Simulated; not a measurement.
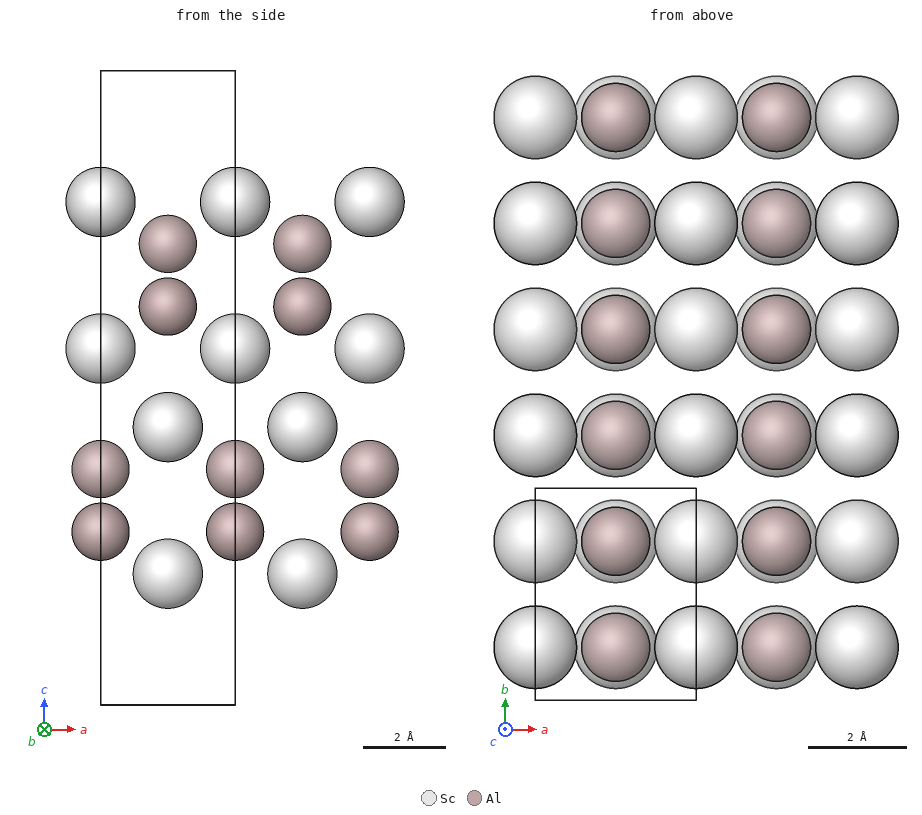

A spheres-only picture of a periodic slab, seen from the side and from above. The surface normal points up in side views; the box is the simulation cell. 2×3 cells are drawn in the plane, with atoms at the edges repeated.

The cell holds 4 Sc, 4 Al.

Q: Name the terminations.

A: The top face ends in Sc, the bottom face in Sc. The two faces are alike.

Q: Give the thickness from the bottom atom to the top atom.

A: About 9 Å from the lowest to the highest atom, with about 6 Å of vacuum to the next image.

Q: What is the order of the atomic planes, starting from the top?

A: Eight planes: Sc / Al / Al / Sc / Sc / Al / Al / Sc.

The initial geometry was a structure listed in the Materials Project. The crystal was then opened or pressed together across a cut. The program was used for an electronic-structure calculation on it.

Cost: the PBEsol single point behind this (8 atoms in its input) needed 23 s on 2 threads of Intel Xeon 6975P-C (Granite Rapids), with a peak memory of 1.1 GiB. The host was shared with other jobs. The program was a development build.
